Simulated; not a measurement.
Zn16HO16: geometry relaxation (part 4 of 4)

Zn16HO16 (slab, 33 atoms in the cell); DFT PBE+D3(BJ), scalar-relativistic, plane waves, PAW, spin-polarised; cutoff 420 eV, 6×6×1 k-mesh, Gaussian smearing of 0.05 eV, collinear spins. The structure derives from an entry of the Crystallography Open Database. The input holds or restrains some coordinates.

Output, continued
```
--- Relaxed structure (6 steps of the walk, 6 accepted, 0 SCFs on fresh bases) ---
  F+E_penalty+E_count = -62203.86720703 eV   max|allowed force component| = 2.774e-2 eV/Å
  atoms:
    - { symbol: O, position: [0.33333333333333337, 0.16666666666666666, 0.3088569364] }
    - { symbol: O, position: [0.33333333333333337, 0.6666666666666666, 0.3088569364] }
    - { symbol: O, position: [0.8333333333333333, 0.16666666666666666, 0.3088569364] }
    - { symbol: O, position: [0.8333333333333333, 0.6666666666666666, 0.3088569364] }
    - { symbol: Zn, position: [0.16666666666666666, 0.3333333333333333, 0.3319900317] }
    - { symbol: Zn, position: [0.16666666666666674, 0.8333333333333335, 0.3319900317] }
    - { symbol: Zn, position: [0.6666666666666666, 0.3333333333333333, 0.3319900317] }
    - { symbol: Zn, position: [0.6666666666666665, 0.8333333333333334, 0.3319900317] }
    - { symbol: O, position: [0.16666666666666666, 0.3333333333333333, 0.4043505402] }
    - { symbol: O, position: [0.16666666666666674, 0.8333333333333335, 0.4043505402] }
    - { symbol: O, position: [0.6666666666666666, 0.3333333333333333, 0.4043505402] }
    - { symbol: O, position: [0.6666666666666665, 0.8333333333333334, 0.4043505402] }
    - { symbol: Zn, position: [0.33333333333333337, 0.16666666666666666, 0.42748363559999997] }
    - { symbol: Zn, position: [0.33333333333333337, 0.6666666666666666, 0.42748363559999997] }
    - { symbol: Zn, position: [0.8333333333333333, 0.16666666666666666, 0.42748363559999997] }
    - { symbol: Zn, position: [0.8333333333333333, 0.6666666666666666, 0.42748363559999997] }
    - { symbol: O, position: [0.3345223449796106, 0.16547765502038947, 0.5044032756438488] }
    - { symbol: O, position: [0.33452234497961064, 0.6690446899592211, 0.5044032756438488] }
    - { symbol: O, position: [0.8309553100407789, 0.16547765502038944, 0.5044032756438488] }
    - { symbol: O, position: [0.8333333333333333, 0.6666666666666666, 0.5009543717684724] }
    - { symbol: Zn, position: [0.16666666666666666, 0.3333333333333333, 0.5183934218207277] }
    - { symbol: Zn, position: [0.15891070440475957, 0.8294553522023798, 0.5219553886762709] }
    - { symbol: Zn, position: [0.6705446477976202, 0.3410892955952404, 0.5219553886762709] }
    - { symbol: Zn, position: [0.6705446477976202, 0.82945535220238, 0.5219553886762709] }
    - { symbol: O, position: [0.16666666666666666, 0.3333333333333333, 0.6001035640808541] }
    - { symbol: O, position: [0.15489669807962686, 0.8274483490398136, 0.5984398200578256] }
    - { symbol: O, position: [0.6725516509601865, 0.3451033019203733, 0.5984398200578256] }
    - { symbol: O, position: [0.6725516509601867, 0.8274483490398135, 0.5984398200578256] }
    - { symbol: Zn, position: [0.33597691537700075, 0.16402308462299928, 0.605549687655] }
    - { symbol: Zn, position: [0.3359769153770007, 0.6719538307540013, 0.605549687655] }
    - { symbol: Zn, position: [0.8280461692459987, 0.1640230846229993, 0.605549687655] }
    - { symbol: Zn, position: [0.8333333333333333, 0.6666666666666666, 0.6343668453614815] }
    - { symbol: H, position: [0.8333333333333333, 0.6666666666666666, 0.6909053010181401] }
--- Löwdin populations: 33 sites ---
  site symbol       q [e]    m [muB]
     0      O      7.0682    -0.0001
     1      O      7.0682    -0.0001
     2      O      7.0682    -0.0001
     3      O      7.0673    -0.0001
     4     Zn     10.5167    -0.0000
     5     Zn     10.5162    -0.0000
     6     Zn     10.5162    -0.0000
     7     Zn     10.5162    -0.0000
     8      O      7.2338     0.0000
     9      O      7.2378     0.0000
    10      O      7.2378     0.0000
    11      O      7.2378     0.0000
    12     Zn     10.6138     0.0000
    13     Zn     10.6138     0.0000
    14     Zn     10.6138     0.0000
    15     Zn     10.5998     0.0000
    16      O      7.2513     0.0000
    17      O      7.2513     0.0000
    18      O      7.2513     0.0000
    19      O      7.2589     0.0000
    20     Zn     10.6182     0.0000
    21     Zn     10.5982     0.0000
    22     Zn     10.5982     0.0000
    23     Zn     10.5982     0.0000
    24      O      7.2578     0.0000
    25      O      7.2448     0.0000
    26      O      7.2448     0.0000
    27      O      7.2448     0.0000
    28     Zn     10.6172     0.0000
    29     Zn     10.6172     0.0000
    30     Zn     10.6172     0.0000
    31     Zn     10.7441     0.0000
    32      H      1.4738     0.0000
  spilling = 0.009644 (of n_electrons = 289.000000)
```

Trajectory as extended XYZ (Å, eV, eV/Å), 6 frames, from step=1 to step=6
```
33
Lattice="6.5097 0.0000 0.0000 -3.2549 5.6376 0.0000 0.0000 0.0000 27.5208" Properties=species:S:1:pos:R:3:forces:R:3 step=1 energy=-62202.86622
O     1.6274    0.9396    8.5000    0.0005  -0.0003   1.3901
O     0.0000    3.7584    8.5000    0.0000   0.0006   1.3901
O     4.8823    0.9396    8.5000   -0.0005  -0.0003   1.3901
O     3.2549    3.7584    8.5000    0.0000   0.0000   1.3925
Zn    0.0000    1.8792    9.1366    0.0000   0.0000  -1.9892
Zn   -1.6274    4.6980    9.1366    0.0005   0.0003  -1.9900
Zn    3.2549    1.8792    9.1366    0.0000  -0.0005  -1.9900
Zn    1.6274    4.6980    9.1366   -0.0005   0.0003  -1.9900
O     0.0000    1.8792   11.1281    0.0000   0.0000   1.3747
O    -1.6274    4.6980   11.1281    0.0004   0.0002   1.3717
O     3.2549    1.8792   11.1281    0.0000  -0.0005   1.3717
O     1.6274    4.6980   11.1281   -0.0004   0.0002   1.3717
Zn    1.6274    0.9396   11.7647   -0.0026   0.0015  -0.7596
Zn    0.0000    3.7584   11.7647    0.0000  -0.0030  -0.7596
Zn    4.8823    0.9396   11.7647    0.0026   0.0015  -0.7596
Zn    3.2549    3.7584   11.7647    0.0000   0.0000  -0.7512
O     1.6274    0.9396   13.8581   -0.0676   0.0390  -0.0274
O     0.0000    3.7584   13.8581    0.0000  -0.0781  -0.0274
O     4.8823    0.9396   13.8581    0.0676   0.0390  -0.0274
O     3.2549    3.7584   13.8581    0.0000   0.0000   0.0002
Zn    0.0000    1.8792   14.3319    0.0000   0.0000  -0.0995
Zn   -1.6274    4.6980   14.3319    0.0311   0.0179   0.2030
Zn    3.2549    1.8792   14.3319    0.0000  -0.0359   0.2030
Zn    1.6274    4.6980   14.3319   -0.0311   0.0179   0.2030
O     0.0000    1.8792   16.5075    0.0000   0.0000   0.2539
O    -1.6274    4.6980   16.5075    0.9832   0.5676  -0.8259
O     3.2549    1.8792   16.5075    0.0000  -1.1353  -0.8259
O     1.6274    4.6980   16.5075   -0.9832   0.5676  -0.8259
Zn    1.6274    0.9396   16.8566    0.2573  -0.1486  -0.2970
Zn    0.0000    3.7584   16.8566    0.0000   0.2971  -0.2970
Zn    4.8823    0.9396   16.8566   -0.2573  -0.1486  -0.2970
Zn    3.2549    3.7584   16.8566    0.0000   0.0000   1.2619
H     3.2549    3.7584   18.3966    0.0000   0.0000   1.3623
33
Lattice="6.5097 0.0000 0.0000 -3.2549 5.6376 0.0000 0.0000 0.0000 27.5208" Properties=species:S:1:pos:R:3:forces:R:3 step=2 energy=-62203.37113
O     1.6274    0.9396    8.5000   -0.0001   0.0001   1.3830
O     0.0000    3.7584    8.5000    0.0000  -0.0001   1.3830
O     4.8823    0.9396    8.5000    0.0001   0.0001   1.3830
O     3.2549    3.7584    8.5000    0.0000   0.0000   1.3851
Zn    0.0000    1.8792    9.1366    0.0000   0.0000  -1.9783
Zn   -1.6274    4.6980    9.1366    0.0009   0.0005  -1.9767
Zn    3.2549    1.8792    9.1366    0.0000  -0.0010  -1.9767
Zn    1.6274    4.6980    9.1366   -0.0009   0.0005  -1.9767
O     0.0000    1.8792   11.1281    0.0000   0.0000   1.3592
O    -1.6274    4.6980   11.1281    0.0101   0.0058   1.3516
O     3.2549    1.8792   11.1281    0.0000  -0.0117   1.3516
O     1.6274    4.6980   11.1281   -0.0101   0.0058   1.3516
Zn    1.6274    0.9396   11.7647   -0.0029   0.0017  -0.7765
Zn    0.0000    3.7584   11.7647    0.0000  -0.0034  -0.7765
Zn    4.8823    0.9396   11.7647    0.0029   0.0017  -0.7765
Zn    3.2549    3.7584   11.7647    0.0000   0.0000  -0.7000
O     1.6253    0.9408   13.8539   -0.0508   0.0293  -0.0234
O     0.0000    3.7559   13.8539    0.0000  -0.0586  -0.0234
O     4.8844    0.9408   13.8539    0.0508   0.0293  -0.0234
O     3.2549    3.7584   13.8559    0.0000   0.0000  -0.1340
Zn    0.0000    1.8792   14.3283    0.0000   0.0000  -0.1009
Zn   -1.6269    4.6983   14.3231   -0.0991  -0.0572   0.1781
Zn    3.2549    1.8786   14.3231    0.0000   0.1144   0.1781
Zn    1.6269    4.6983   14.3231    0.0991  -0.0572   0.1781
O     0.0000    1.8792   16.5098    0.0000   0.0000   0.2192
O    -1.6265    4.6985   16.4703    0.4319   0.2494  -0.5484
O     3.2549    1.8781   16.4703    0.0000  -0.4988  -0.5484
O     1.6265    4.6985   16.4703   -0.4319   0.2494  -0.5484
Zn    1.6366    0.9343   16.8102    0.1236  -0.0713  -0.2283
Zn    0.0000    3.7690   16.8102    0.0000   0.1427  -0.2283
Zn    4.8731    0.9343   16.8102   -0.1236  -0.0713  -0.2283
Zn    3.2549    3.7584   17.0086    0.0000   0.0000   1.4400
H     3.2549    3.7584   18.5914    0.0000   0.0000   0.4308
33
Lattice="6.5097 0.0000 0.0000 -3.2549 5.6376 0.0000 0.0000 0.0000 27.5208" Properties=species:S:1:pos:R:3:forces:R:3 step=3 energy=-62203.72311
O     1.6274    0.9396    8.5000   -0.0021   0.0012   1.3711
O     0.0000    3.7584    8.5000    0.0000  -0.0024   1.3711
O     4.8823    0.9396    8.5000    0.0021   0.0012   1.3711
O     3.2549    3.7584    8.5000    0.0000   0.0000   1.3731
Zn    0.0000    1.8792    9.1366    0.0000   0.0000  -1.9641
Zn   -1.6274    4.6980    9.1366    0.0013   0.0008  -1.9522
Zn    3.2549    1.8792    9.1366    0.0000  -0.0015  -1.9522
Zn    1.6274    4.6980    9.1366   -0.0013   0.0008  -1.9522
O     0.0000    1.8792   11.1281    0.0000   0.0000   1.3448
O    -1.6274    4.6980   11.1281    0.0287   0.0166   1.3161
O     3.2549    1.8792   11.1281    0.0000  -0.0332   1.3161
O     1.6274    4.6980   11.1281   -0.0287   0.0166   1.3161
Zn    1.6274    0.9396   11.7647    0.0101  -0.0058  -0.7655
Zn    0.0000    3.7584   11.7647    0.0000   0.0117  -0.7655
Zn    4.8823    0.9396   11.7647   -0.0101  -0.0058  -0.7655
Zn    3.2549    3.7584   11.7647    0.0000   0.0000  -0.7534
O     1.6248    0.9411   13.8539   -0.0097   0.0056  -0.0027
O     0.0000    3.7553   13.8539    0.0000  -0.0112  -0.0027
O     4.8849    0.9411   13.8539    0.0097   0.0056  -0.0027
O     3.2549    3.7584   13.8277    0.0000   0.0000  -0.1901
Zn    0.0000    1.8792   14.3216    0.0000   0.0000  -0.1073
Zn   -1.6399    4.6908   14.3224   -0.0656  -0.0379   0.0669
Zn    3.2549    1.8936   14.3224    0.0000   0.0757   0.0669
Zn    1.6399    4.6908   14.3224    0.0656  -0.0379   0.0669
O     0.0000    1.8792   16.5290    0.0000   0.0000   0.1390
O    -1.6373    4.6923   16.4246   -0.0579  -0.0334  -0.0711
O     3.2549    1.8906   16.4246    0.0000   0.0669  -0.0711
O     1.6373    4.6923   16.4246    0.0579  -0.0334  -0.0711
Zn    1.6478    0.9278   16.7506    0.0016  -0.0009  -0.1759
Zn    0.0000    3.7819   16.7506    0.0000   0.0018  -0.1759
Zn    4.8619    0.9278   16.7506   -0.0016  -0.0009  -0.1759
Zn    3.2549    3.7584   17.2034    0.0000   0.0000   0.6986
H     3.2549    3.7584   18.7762    0.0000   0.0000   0.0971
33
Lattice="6.5097 0.0000 0.0000 -3.2549 5.6376 0.0000 0.0000 0.0000 27.5208" Properties=species:S:1:pos:R:3:forces:R:3 step=4 energy=-62203.85091
O     1.6274    0.9396    8.5000   -0.0061   0.0035   1.3732
O     0.0000    3.7584    8.5000    0.0000  -0.0071   1.3732
O     4.8823    0.9396    8.5000    0.0061   0.0035   1.3732
O     3.2549    3.7584    8.5000    0.0000   0.0000   1.3707
Zn    0.0000    1.8792    9.1366    0.0000   0.0000  -1.9822
Zn   -1.6274    4.6980    9.1366    0.0012   0.0007  -1.9454
Zn    3.2549    1.8792    9.1366    0.0000  -0.0014  -1.9454
Zn    1.6274    4.6980    9.1366   -0.0012   0.0007  -1.9454
O     0.0000    1.8792   11.1281    0.0000   0.0000   1.3790
O    -1.6274    4.6980   11.1281    0.0498   0.0288   1.3002
O     3.2549    1.8792   11.1281    0.0000  -0.0575   1.3002
O     1.6274    4.6980   11.1281   -0.0498   0.0288   1.3002
Zn    1.6274    0.9396   11.7647    0.0497  -0.0287  -0.7700
Zn    0.0000    3.7584   11.7647    0.0000   0.0574  -0.7700
Zn    4.8823    0.9396   11.7647   -0.0497  -0.0287  -0.7700
Zn    3.2549    3.7584   11.7647    0.0000   0.0000  -0.8652
O     1.6301    0.9380   13.8586    0.0159  -0.0092   0.0582
O     0.0000    3.7615   13.8586    0.0000   0.0184   0.0582
O     4.8796    0.9380   13.8586   -0.0159  -0.0092   0.0582
O     3.2549    3.7584   13.7955    0.0000   0.0000  -0.0860
Zn    0.0000    1.8792   14.2971    0.0000   0.0000  -0.0835
Zn   -1.6544    4.6824   14.3388   -0.0495  -0.0286   0.0192
Zn    3.2549    1.9103   14.3388    0.0000   0.0571   0.0192
Zn    1.6544    4.6824   14.3388    0.0495  -0.0286   0.0192
O     0.0000    1.8792   16.5329    0.0000   0.0000   0.0107
O    -1.6714    4.6726   16.4333   -0.0624  -0.0360   0.1139
O     3.2549    1.9300   16.4333    0.0000   0.0721   0.1139
O     1.6714    4.6726   16.4333    0.0624  -0.0360   0.1139
Zn    1.6505    0.9263   16.6854    0.0614  -0.0354  -0.0688
Zn    0.0000    3.7850   16.6854    0.0000   0.0708  -0.0688
Zn    4.8592    0.9263   16.6854   -0.0614  -0.0354  -0.0688
Zn    3.2549    3.7584   17.3983    0.0000   0.0000   0.0224
H     3.2549    3.7584   18.9563    0.0000   0.0000  -0.0086
33
Lattice="6.5097 0.0000 0.0000 -3.2549 5.6376 0.0000 0.0000 0.0000 27.5208" Properties=species:S:1:pos:R:3:forces:R:3 step=5 energy=-62203.86603
O     1.6274    0.9396    8.5000   -0.0092   0.0053   1.3815
O     0.0000    3.7584    8.5000    0.0000  -0.0106   1.3815
O     4.8823    0.9396    8.5000    0.0092   0.0053   1.3815
O     3.2549    3.7584    8.5000    0.0000   0.0000   1.3750
Zn    0.0000    1.8792    9.1366    0.0000   0.0000  -2.0091
Zn   -1.6274    4.6980    9.1366    0.0004   0.0002  -1.9529
Zn    3.2549    1.8792    9.1366    0.0000  -0.0005  -1.9529
Zn    1.6274    4.6980    9.1366   -0.0004   0.0002  -1.9529
O     0.0000    1.8792   11.1281    0.0000   0.0000   1.4256
O    -1.6274    4.6980   11.1281    0.0561   0.0324   1.3106
O     3.2549    1.8792   11.1281    0.0000  -0.0648   1.3106
O     1.6274    4.6980   11.1281   -0.0561   0.0324   1.3106
Zn    1.6274    0.9396   11.7647    0.0851  -0.0491  -0.7317
Zn    0.0000    3.7584   11.7647    0.0000   0.0983  -0.7317
Zn    4.8823    0.9396   11.7647   -0.0851  -0.0491  -0.7317
Zn    3.2549    3.7584   11.7647    0.0000   0.0000  -0.8864
O     1.6372    0.9340   13.8722    0.0079  -0.0045   0.0438
O     0.0000    3.7696   13.8722    0.0000   0.0091   0.0438
O     4.8725    0.9340   13.8722   -0.0079  -0.0045   0.0438
O     3.2549    3.7584   13.7893    0.0000   0.0000  -0.0127
Zn    0.0000    1.8792   14.2766    0.0000   0.0000  -0.0313
Zn   -1.6629    4.6775   14.3636   -0.0157  -0.0091  -0.0064
Zn    3.2549    1.9202   14.3636    0.0000   0.0181  -0.0064
Zn    1.6629    4.6775   14.3636    0.0157  -0.0091  -0.0064
O     0.0000    1.8792   16.5212    0.0000   0.0000  -0.0143
O    -1.6831    4.6658   16.4659   -0.0272  -0.0157   0.0316
O     3.2549    1.9435   16.4659    0.0000   0.0314   0.0316
O     1.6831    4.6658   16.4659    0.0272  -0.0157   0.0316
Zn    1.6528    0.9250   16.6691    0.0114  -0.0066  -0.0022
Zn    0.0000    3.7876   16.6691    0.0000   0.0131  -0.0022
Zn    4.8569    0.9250   16.6691   -0.0114  -0.0066  -0.0022
Zn    3.2549    3.7584   17.4628    0.0000   0.0000  -0.0341
H     3.2549    3.7584   19.0188    0.0000   0.0000  -0.0352
33
Lattice="6.5097 0.0000 0.0000 -3.2549 5.6376 0.0000 0.0000 0.0000 27.5208" Properties=species:S:1:pos:R:3:forces:R:3 step=6 energy=-62203.86721
O     1.6274    0.9396    8.5000   -0.0103   0.0059   1.3891
O     0.0000    3.7584    8.5000    0.0000  -0.0119   1.3891
O     4.8823    0.9396    8.5000    0.0103   0.0059   1.3891
O     3.2549    3.7584    8.5000    0.0000   0.0000   1.3815
Zn    0.0000    1.8792    9.1366    0.0000   0.0000  -2.0276
Zn   -1.6274    4.6980    9.1366    0.0003   0.0002  -1.9651
Zn    3.2549    1.8792    9.1366    0.0000  -0.0003  -1.9651
Zn    1.6274    4.6980    9.1366   -0.0003   0.0002  -1.9651
O     0.0000    1.8792   11.1281    0.0000   0.0000   1.4530
O    -1.6274    4.6980   11.1281    0.0608   0.0351   1.3262
O     3.2549    1.8792   11.1281    0.0000  -0.0702   1.3262
O     1.6274    4.6980   11.1281   -0.0608   0.0351   1.3262
Zn    1.6274    0.9396   11.7647    0.0952  -0.0549  -0.7180
Zn    0.0000    3.7584   11.7647    0.0000   0.1099  -0.7180
Zn    4.8823    0.9396   11.7647   -0.0952  -0.0549  -0.7180
Zn    3.2549    3.7584   11.7647    0.0000   0.0000  -0.9052
O     1.6390    0.9329   13.8816    0.0010  -0.0006  -0.0114
O     0.0000    3.7718   13.8816    0.0000   0.0011  -0.0114
O     4.8707    0.9329   13.8816   -0.0010  -0.0006  -0.0114
O     3.2549    3.7584   13.7867    0.0000   0.0000  -0.0037
Zn    0.0000    1.8792   14.2666    0.0000   0.0000   0.0093
Zn   -1.6653    4.6761   14.3646   -0.0026  -0.0015   0.0159
Zn    3.2549    1.9229   14.3646    0.0000   0.0031   0.0159
Zn    1.6653    4.6761   14.3646    0.0026  -0.0015   0.0159
O     0.0000    1.8792   16.5154    0.0000   0.0000  -0.0069
O    -1.6849    4.6648   16.4696    0.0003   0.0002  -0.0057
O     3.2549    1.9455   16.4696    0.0000  -0.0003  -0.0057
O     1.6849    4.6648   16.4696   -0.0003   0.0002  -0.0057
Zn    1.6532    0.9247   16.6652   -0.0064   0.0037   0.0018
Zn    0.0000    3.7882   16.6652    0.0000  -0.0074   0.0018
Zn    4.8565    0.9247   16.6652    0.0064   0.0037   0.0018
Zn    3.2549    3.7584   17.4583    0.0000   0.0000   0.0277
H     3.2549    3.7584   19.0143    0.0000   0.0000  -0.0266
```

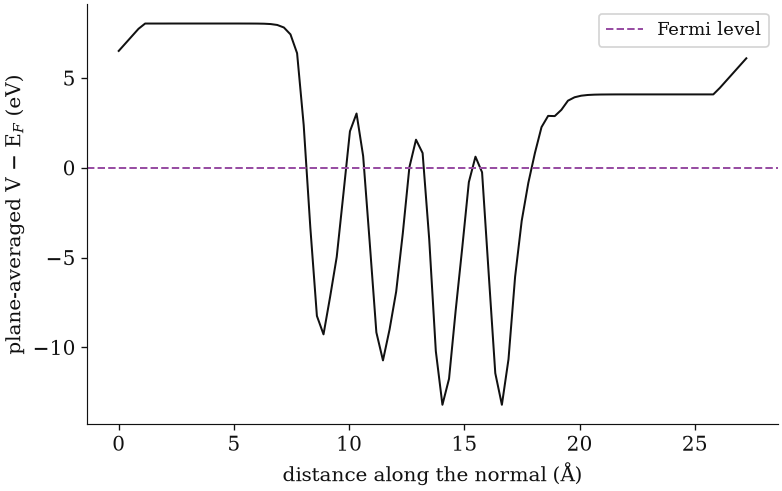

**Figure 1.** Plane average of the electrostatic potential energy of an electron across the cell, from the Fermi level. The vacuum level lies 4.09 eV above the Fermi level on the upper side and 8.04 eV on the lower.

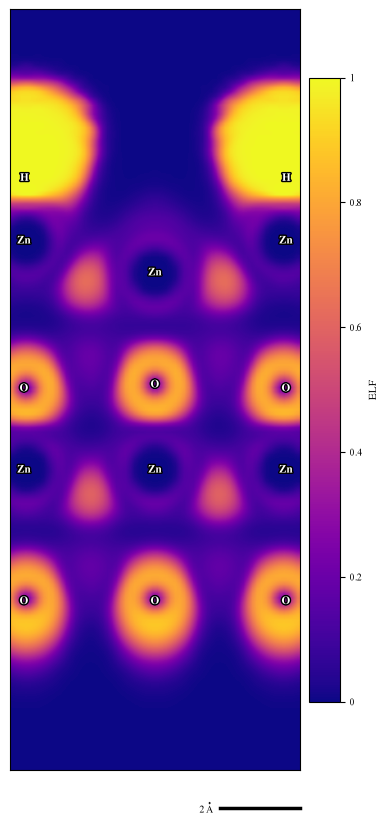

**Figure 2.** ELF on the (010) plane of the calculation cell, a cut from vacuum to vacuum. The section cuts through O, Zn and H sites. Zn–H (1.56 Å): the ELF climbs to about 1 towards the hydrogen, as it does in any bond to H. Zn–O (2.02 Å): the ELF is about 0.20 at the midpoint; a polar contact without a shared pair, in a metal. Zn–O (2.12 Å): the ELF is about 0.20 at the midpoint (no shared pair; the contact is polar). The plotted fields are those of the smooth pseudo-waves, so they aren't physical inside the PAW spheres.

Key numbers

```csv
quantity,value
outcome,converged under the restraints of the input
electrons treated,289
free energy,−62203.8672 eV
"work function, top face",4.09 eV
"work function, bottom face",8.04 eV
Fermi energy,−0.455 eV
gap on the k-point mesh,none (metallic)
net moment of the cell,0.00 μB
integrated absolute moment,0.00 μB
final volume,1009.98 Å³
work function (upper face),4.09 eV
"largest force (length of the vector) at the end, held atoms and coordinates included",2.028 eV/Å
wall time,7 min (CPU time 54 min)
peak memory,6.7 GiB
```

Warnings of the run: starting moments were lost or changed; the exchange-correlation potential is rough where the density is thin.

Hardware: 8 threads of Intel Xeon Platinum 8259CL (Skylake/Cascade Lake). The host was shared, and the program was a development build.
